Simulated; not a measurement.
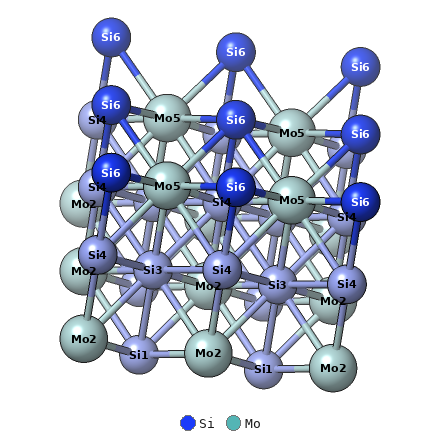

The system is H on a Si₂Mo(001) slab cut from the I4/mmm phase, its upper half relaxed before the scan (6 atoms of substrate and one adsorbate in a 1 × 1 cell); the picture shows it without the atoms that are moved over the map. H is moved over the surface cell; relaxed at each place: the height of the adsorbate's atoms; substrate rigid; the origin of the map has the adsorbate above Si6. Places are given modulo a cell vector. The map is drawn in real space over the plane of the surface. The scan uses an 8 × 8 grid; 15 points were computed and 49 follow by symmetry. Energies: eV, counted from the lowest grid point. With one adsorbate in each 1 × 1 cell, its nearest image is 3.2 Å away, so neighbouring adsorbates interact. All numbers below come from DFT PBE, scalar-relativistic, plane waves, PAW. Settings: cutoff 420 eV, k-mesh 8×8×1, gaussian smearing 0.1 eV, no spin polarisation.

Range: position of H7 along the first surface vector from 0.000 to 0.875; position of H7 along the second surface vector from 0.000 to 0.875.

> What landscape does the calculation give?

The lowest grid point is at the top site over a surface Si atom, (0/8, 0/8) of the cell vectors. A higher local minimum lies near a fourfold hollow over a second-layer Mo atom, (4/8, 4/8) of the cell vectors (0.60 eV above the lowest at that grid point). The highest grid point, a bridge site between two Si atoms, (0/8, 4/8) of the cell vectors, lies 1.30 eV above the lowest. On the interpolated surface the easiest way out of the lowest well to the well at about (0.58, 0.58) of the cell vectors passes a barrier of about 0.83 eV. At the lowest point the adsorbate has 1 Si at 1.51 Å as nearest neighbours, at the highest 2 Si at 1.87 Å. Its relaxed height above the top atom is 1.51 Å at the lowest and 0.95 Å at the highest point.

| second ↓, first → | 0/8 | 1/8 | 2/8 | 3/8 | 4/8 | 5/8 | 6/8 | 7/8 |
| --- | --- | --- | --- | --- | --- | --- | --- | --- |
| 7/8 | 0.11 | 0.21 | 0.54 | 1.01 | 1.18 | 1.01 | 0.54 | 0.21 |
| 6/8 | 0.46 | 0.54 | 0.77 | 0.82 | 0.80 | 0.82 | 0.77 | 0.54 |
| 5/8 | 1.02 | 1.01 | 0.82 | 0.61 | 0.61 | 0.61 | 0.82 | 1.01 |
| 4/8 | 1.30 | 1.18 | 0.80 | 0.61 | 0.60 | 0.61 | 0.80 | 1.18 |
| 3/8 | 1.02 | 1.01 | 0.82 | 0.61 | 0.61 | 0.61 | 0.82 | 1.01 |
| 2/8 | 0.46 | 0.54 | 0.77 | 0.82 | 0.80 | 0.82 | 0.77 | 0.54 |
| 1/8 | 0.11 | 0.21 | 0.54 | 1.01 | 1.18 | 1.01 | 0.54 | 0.21 |
| 0/8 | 0.00 | 0.11 | 0.46 | 1.02 | 1.30 | 1.02 | 0.46 | 0.11 |

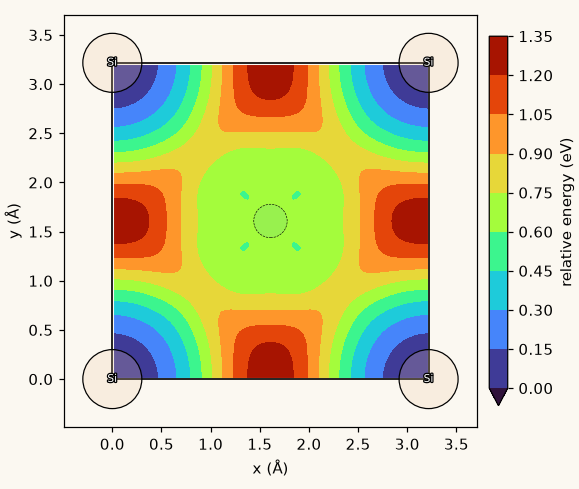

Drawn: filled contours, labelled circles for the atoms of the top layer and small ones for the second layer, the outline of one cell of the plane. Between grid points the surface is interpolated.

Each point was launched as `dft run input.yaml --threads 1 --pin off --max-ram 3072MiB --backend cpu --events-out ev --progress --plain --runs-dir out`. The whole map (15 points run) took 30 min on 1 thread of Arm Neoverse N1, on a shared host.

PAW datasets: the set soft_1.
